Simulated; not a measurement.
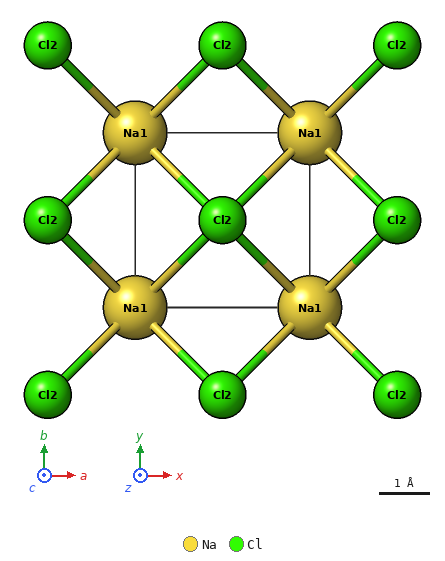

Solid NaCl (Pm-3m): the cell is strained equally along x and y and separately along z, with the atoms kept at their fractional coordinates. x, y and z are the Cartesian axes of the input. The picture shows the reference cell. Style: ball-and-stick. Shown: the cell of the calculation, along the c axis.

Level of theory: DFT PBEsol, scalar-relativistic, plane waves, PAW. (plane-wave cutoff 420 eV; k-point mesh 6 × 6 × 6; occupations gaussian; smearing width 0.05 eV; no spin polarisation). Energies (free energies at the smearing named) are counted from the cell as listed in its source, which wasn't relaxed.

```xyz
2
Lattice="3.5022 0.0000 0.0000 0.0000 3.5022 0.0000 0.0000 0.0000 3.5022" Properties=species:S:1:pos:R:3 pbc="T T T"
Na    0.0000    0.0000    0.0000
Cl    1.7511    1.7511    1.7511
```

> Give the energy at each point on a grid with rows −0.080, −0.040, 0.000, 0.040, 0.080 and columns −0.080, −0.040, 0.000, 0.040, 0.080 (strain along x and y; strain along z).

Rows: strain along x and y; columns: strain along z; values in meV/atom.

```
        −0.080  −0.040  0.000  0.040  0.080
−0.080    86.5    57.4   51.0   62.3   88.1
−0.040    31.2     7.0    4.0   17.4   44.0
 0.000    23.8     1.8    0.0   13.6   39.5
 0.040    50.9    29.1   26.8   39.2   63.2
 0.080   102.8    79.8   75.7   85.9  107.2
```

In pairs of (strain along x and y; strain along z): the lowest computed point lies at (0.000, 0.000) (0.0 meV/atom), the highest at (0.080, 0.080) (107.2 meV/atom).  Over the ranges scanned the energy rises more along the first axis, the in-plane strain. The pressure runs from −4.2 GPa at (0.080, 0.080) to 9.4 GPa at (−0.080, −0.080).

As a map, interpolated between the computed points (dots):

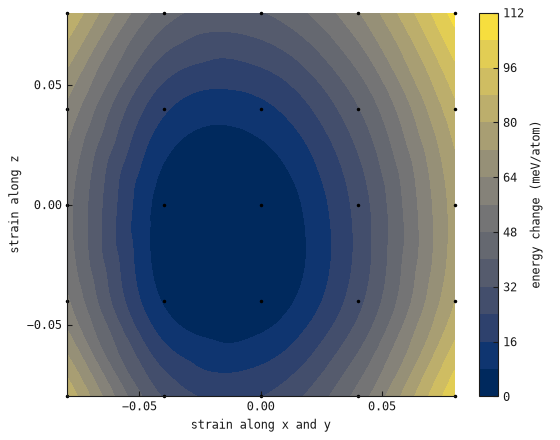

Timing: 25 of the runs behind this (PBEsol single point; inputs of 2 atoms) needed 1.1 to 2.3 s of wall time each (median 1.6 s), on one thread (processor not recorded). Launch command: `dft run input.yaml --threads 1 --pin off --max-ram 1228MiB --backend cpu --events-out ev --progress --plain --runs-dir out`. The program was a development build.
